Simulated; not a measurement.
**A point defect in BaTiO3: densities and their changes**

Supercell: a = 8.00 Å, b = 8.00 Å, c = 8.04 Å, α = 90.00°, β = 90.00°, γ = 90.00°.

Level of theory: DFT PBE, scalar-relativistic, plane waves, PAW.

Core electrons are frozen (PAW), so the maps are meaningful between the atoms, not at the nuclei.

### 1. The defect

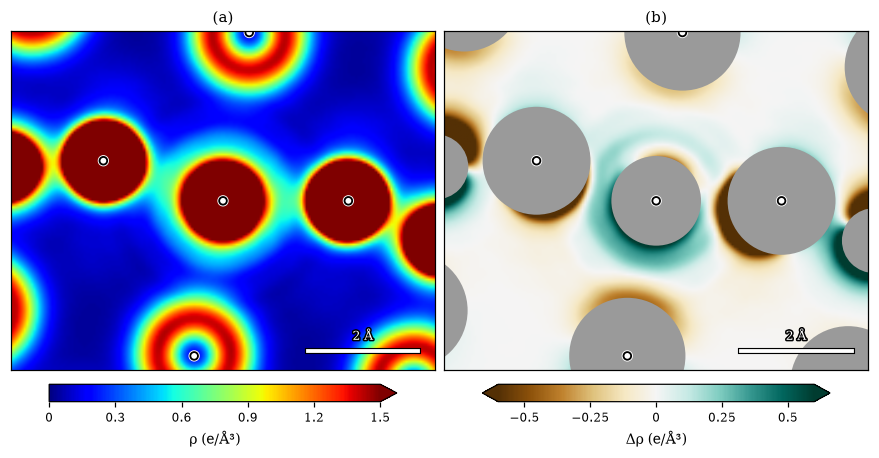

A point defect in BaTiO3, in a 40-site supercell (relaxed): (a) valence pseudo-density and (b) its difference from the perfect crystal, on a plane through the defect site (centre) and two of its neighbours; periodic copies of the defect may show near the edges. Circles mark nuclei; grey discs cover the cores in (b).

Host space group P4mm; k mesh 2×2×2, Gaussian smearing of 0.05 eV; spin-polarised. Periodic copies of the defect are only 8.0 Å apart, so its states may overlap. The defect started at one place with small seeded moments; other sites and spin states weren't tried.

Q: Which defect is it: Se on an oxygen site, an oxygen vacancy or interstitial H?

A: Se on an oxygen site: the site holds an atom whose density differs from that of its host twins. Counted by group, the number of valence electrons is unchanged (the map also holds the semicore shells that the PAW files keep).

### 2. States near the Fermi level

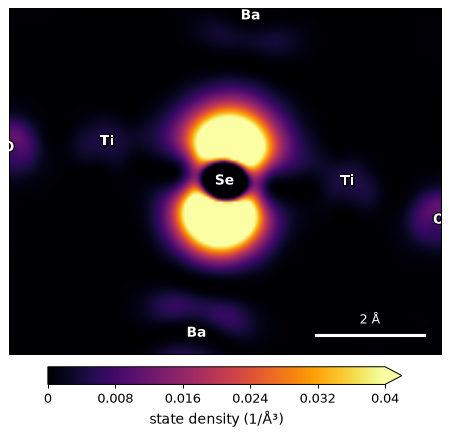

Se on an oxygen site in BaTiO3 (40-site supercell, relaxed). Density of the Kohn–Sham states between −1.36 and −0.75 eV from the Fermi level (set midway between the highest filled and lowest empty level), scaled to one electron: a map on a plane through the defect site (centre) and two of its neighbours; periodic copies of the defect may show near the edges.

Q: Is this a localised defect state, and where does it sit?

A: The summed density of these states is localised: about 80 % of it stands above the even share that like atoms far from the site hold, and about 85 % lies on the 15 atoms within 3.1 Å of the site, out of 40. The largest shares are on the Se atom at the site (45 %). Shares are sums over atomic cells sized by the Bader volumes. Projected on a minimal set of atomic orbitals, a measure other than the cells, its character is Se 4p (50 %) and O 2p (40 %). The window holds 4 spin-orbitals, filled. The perfect supercell's gap on this k mesh is 1.8 eV (semilocal functionals narrow gaps, and a coarse mesh can miss the band edges).

### 3. Another window

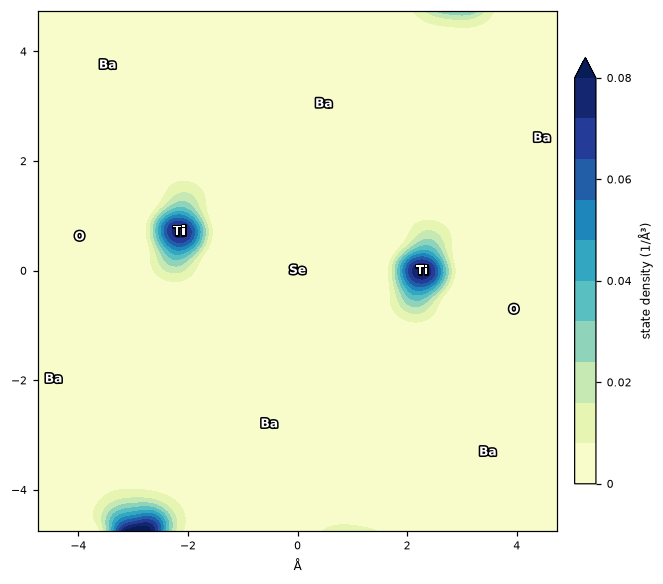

*Se on an oxygen site in BaTiO3 (40-site supercell, relaxed). Density of the Kohn–Sham states between +0.75 and +1.36 eV from the Fermi level (set midway between the highest filled and lowest empty level), scaled to one electron: a map on a plane through the defect site (centre) and two of its neighbours; periodic copies of the defect may show near the edges.*

Q: Describe this state.

A: The summed density of these states is spread over much of the cell: about 30 % lies on the 15 atoms within 3.1 Å of the site, out of 40.
- Shares are sums over atomic cells sized by the Bader volumes.
- Projected on a minimal set of atomic orbitals, a measure other than the cells, its character is Ti 3d (90 %) and O 2p (10 %).
- The window holds 2.8 one-electron states a cell.
- The perfect supercell's gap on this k mesh is 1.8 eV (semilocal functionals narrow gaps, and a coarse mesh can miss the band edges).

### 4. Changing the charge

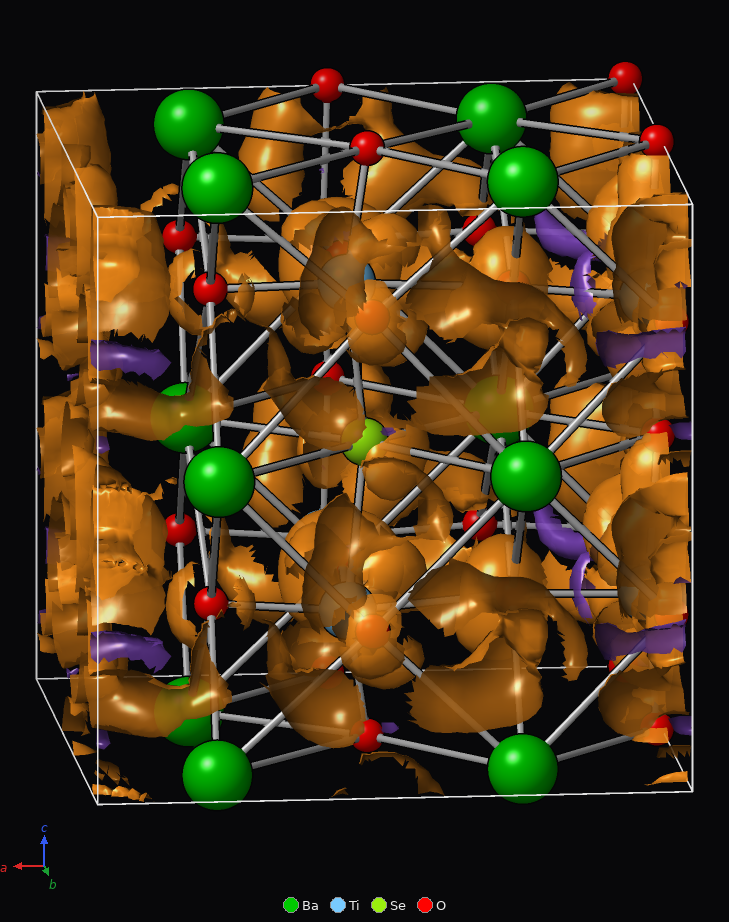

Se on an oxygen site in BaTiO3 (40-site supercell, charge −1 at the neutral defect's positions). Change of density from the neutral defect, for each electron added, positive where density is gained: orange surfaces at +0.003 and purple ones at −0.003 1/Å³, in the supercell (defect at the centre) seen at an oblique angle (the regions close to the nuclei are left out). Cores are masked to 1.0 Å (Ba), 1.0 Å (Ti), 0.8 Å (Se) and 0.6 Å (O).

Host space group P4mm; k mesh 2×2×2, Gaussian smearing of 0.05 eV; spin-polarised; the charge is compensated by a uniform background, with no correction for the cell's size. Periodic copies of the defect are only 8.0 Å apart, so its states may overlap. The defect started at one place with small seeded moments; other sites and spin states weren't tried.

Q: Does the defect hold the charge?

A: The map is the change of the whole density, so it holds the host's screening as well as the carrier: under 10 % of it stands above the even share that like atoms far from the site hold, and about 30 % lies on the 15 atoms within 3.1 Å of the site, out of 40.
- Shares are sums over atomic cells sized by the Bader volumes.
- Neither charge state keeps a moment in this calculation; in the one with an odd electron count both spins share partly filled bands, which isn't shown to be the ground state.
- The charged cell has no gap at its Fermi level and the moment changes by less than the charge: the charge is exchanged largely with partly filled bands or levels, so in this small cell it isn't a clean charge state of the defect, whatever the isolated defect does.

Run times: 2.6 min (neutral defect), 8.9 s (perfect supercell), 4.7 min (state densities) and 2.6 min (charged defect), on 4 threads of Arm Neoverse V2, on a shared host.
